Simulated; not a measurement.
**A Fermi-surface study of Ag3Au in space group Pm-3m**

```cif
data_structure
_symmetry_space_group_name_H-M 'P 1'
_symmetry_Int_Tables_number 1
_cell_length_a 4.1111
_cell_length_b 4.1111
_cell_length_c 4.1111
_cell_angle_alpha 90.000
_cell_angle_beta 90.000
_cell_angle_gamma 90.000
_cell_volume 69.48
loop_
_atom_site_label
_atom_site_type_symbol
_atom_site_fract_x
_atom_site_fract_y
_atom_site_fract_z
_atom_site_occupancy
Ag1 Ag 0.50000 0.00000 0.50000 1
Ag2 Ag 0.00000 0.50000 0.50000 1
Ag3 Ag 0.50000 0.50000 0.00000 1
Au1 Au 0.00000 0.00000 0.00000 1
```

All numbers here come from DFT PBE, spin-orbit coupling, plane waves, PAW; levels and slopes on a dense k mesh at the converged density. Non-magnetic. With an inversion centre and no moment every band is doubly degenerate; a pair is shown and named once. Mesh 24×24×24, interpolated with the band slopes. Unrelaxed database geometry. The cell comes from a database of computed structures, not from a measurement.

Part 1: The sheets

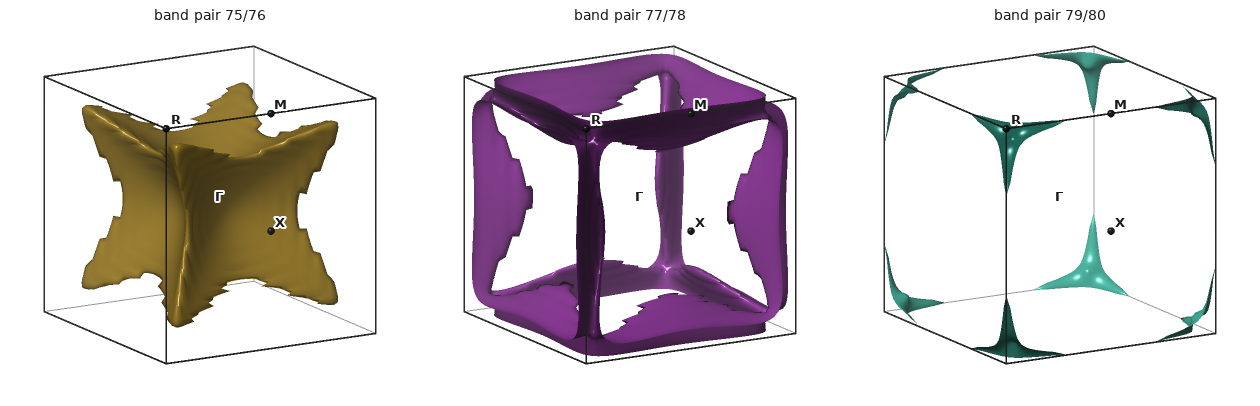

Computed Fermi surface of this crystal. Each panel holds one band. The brighter face of a sheet looks towards empty states.

Q: Describe the Fermi surface sheet by sheet.

A: Three doubly degenerate bands cross the Fermi level; this is a three-dimensional metal.

Band pair 75/76: one hole pocket centred at Γ (12 % of the zone).
Band pair 77/78: an open electron network that joins neighbouring zones in all directions (11 % of the zone) and specks under 0.04 % of the zone, which the mesh doesn't resolve and which may come from the interpolation.
Band pair 79/80: one electron pocket centred at R (0.88 % of the zone).
A pocket cut by a face of the zone is counted once with the part on the opposite face.

Q: How large are the density of states and the plasma frequency?

A: The density of states at the Fermi level is 1.1 states/eV per primitive cell. The intraband plasma frequency is 6.4 eV in all directions.

Part 2: Cuts and bands

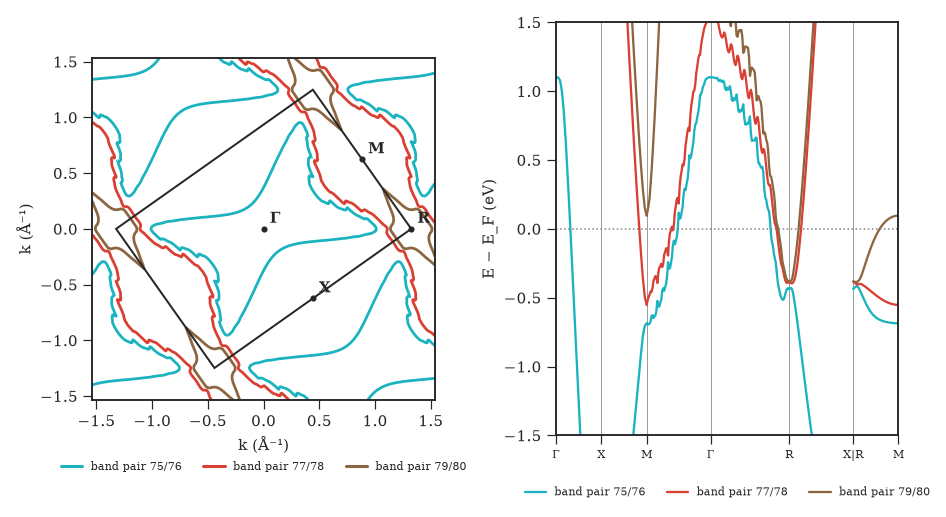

This crystal: cut through the Fermi surface in the plane through Γ, R and M, and the bands that cross the Fermi level.

Q: Give each band's level at the labelled points, in eV from the Fermi level.

A:
```json
{"band": "band pair 75/76", "Γ": "+1.10", "R": "−0.44", "M": "−0.69", "X": "below"}
{"band": "band pair 77/78", "Γ": "above", "R": "−0.38", "M": "−0.55", "X": "above"}
{"band": "band pair 79/80", "Γ": "above", "R": "−0.38", "M": "+0.10", "X": "above"}
```

Negative values are filled states; "above" and "below" lie outside the plotted window.

Part 3: Weight on the atoms

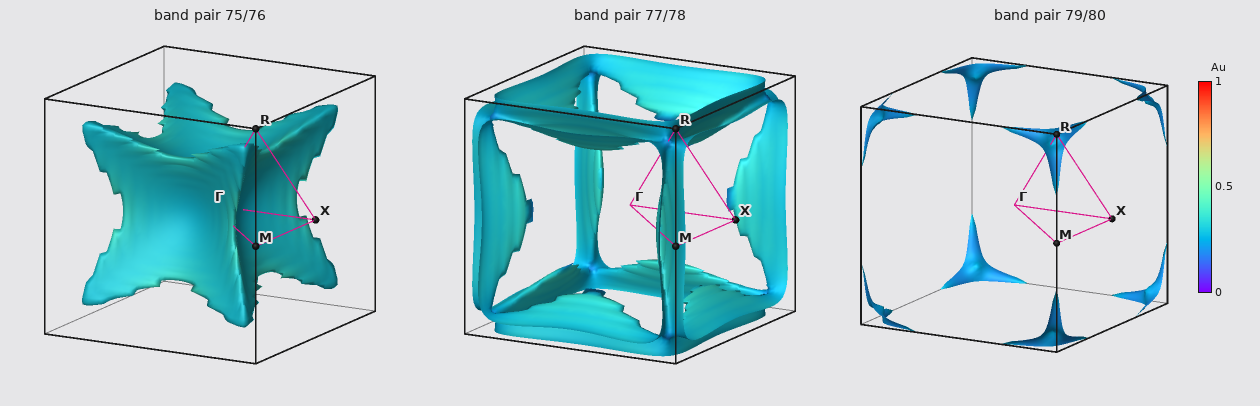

Fermi surface of this crystal, coloured by the weight of the states on Au (Voronoi cells).

Q: On which elements do the states at the Fermi level lie?

A: Band pair 75/76: Ag (68 %) and Au (32 %). Band pair 77/78: Ag (69 %) and Au (31 %). Band pair 79/80: Ag (77 %) and Au (23 %).

Part 4: Quantum oscillations

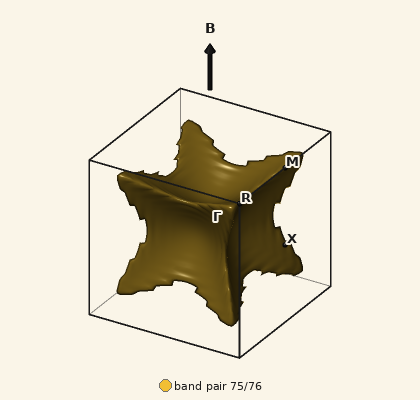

A band of this crystal with a closed pocket at the Fermi level (other bands may have more); the arrow B points along ⟨100⟩. One band is drawn. The brighter face of a sheet looks towards empty states. Conventional cell: a = 4.11 Å, b = 4.11 Å, c = 4.11 Å, α = 90.00°, β = 90.00°, γ = 90.00°.

Q: Estimate the largest cross-section normal to ⟨100⟩, and the quantum-oscillation frequency for a field along ⟨100⟩, of the pocket of band pair 75/76 at Γ.

A: The hole pocket of band pair 75/76 at Γ: about 0.52 Å⁻², so F = ħA/2πe ≈ 5.5 kT; it holds 0.24 holes per cell.

Necks and pockets thinner than about two mesh steps aren't resolved, so separate pockets may in truth be joined.

Cost: 3.9 min on 1 thread of AMD EPYC 9R45 96-Core Processor (Zen 5), with other jobs on the host, peak memory 2.3 GiB.
